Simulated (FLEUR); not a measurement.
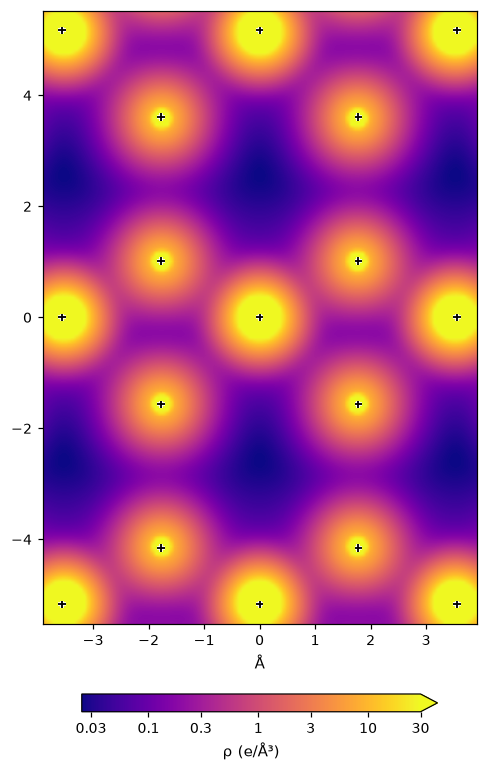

The electron density on a plane through atoms (crosses mark nuclei in the plane).

These are results of Kohn-Sham DFT of a periodic cell, PBE, all-electron in FLEUR, not measurements.

Candidates:
A. HfO2, a = 3.56 Å, b = 3.56 Å, c = 5.17 Å, α = 90.00°, β = 90.00°, γ = 90.00°. Space group P4₂/nmc; a structure from a database of computed crystals, not necessarily the ambient phase.
B. CrBr2, a = 7.49 Å, b = 3.66 Å, c = 6.51 Å, α = 90.00°, β = 96.41°, γ = 90.00°. Space group C2/m; a structure from a database of computed crystals, not necessarily the ambient phase; spin-polarised.

> Which system is this?

Candidate A: HfO2 on the (010) plane of the conventional cell, which holds Hf and O. Hf–O (2.05 Å): ρ at the midpoint is about 0.77 e/Å³. Hf–O (2.37 Å): the density is about 0.35 e/Å³ at the midpoint.

One of the runs behind this, the PBE single point (6 atoms in its input), took 7.8 min of wall time on one thread of Intel Xeon 6975P-C (Granite Rapids). The command was `inpgen -f crystal.txt -profile fastHighL; fleur_MPI`. The host was shared, so the time is rough.
